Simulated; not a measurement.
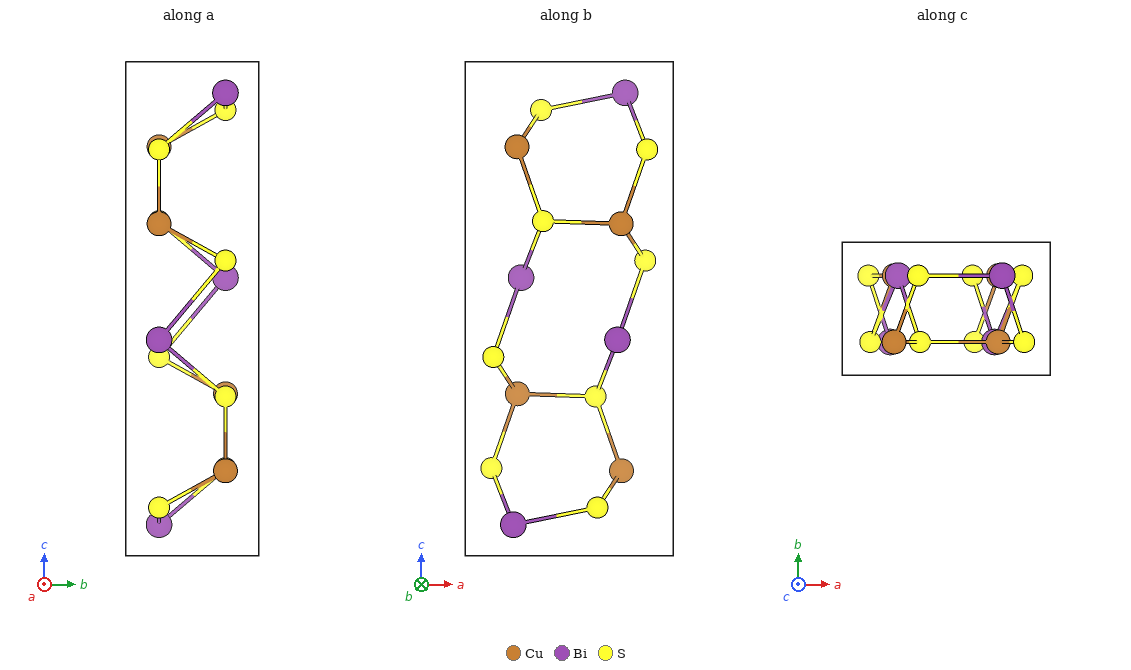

Ball-and-stick representation of a periodic structure, projected along the a axis, along the b axis and along the c axis. The edges of the conventional unit cell are marked.

Sticks mark Bi–S up to 3.29 Å, Cu–S up to 2.97 Å (cut-off distances).

> What ratio of elements does the structure have?

CuBiS2. The cell holds 4 Cu, 4 Bi, 8 S, counting shared atoms by their share.

> Which of the Bravais lattices applies?

Primitive orthorhombic.

> State the space group and its number.

Pnma (No. 62), with Cu on 4c, Bi on 4c, S on 4c and S on 4c.

> Does the bonding give isolated units, chains, sheets or a framework?

The bonds build a three-dimensional framework.

The model is a structure as deposited in the Crystallography Open Database, scaled to 104.0 % of the listed volume; its atoms and cell weren't optimised. It went into a calculation with the program.

Time and hardware: the run behind this (16 atoms in its input) took 3.9 min of wall time on one thread (processor not recorded). The program was a development build.
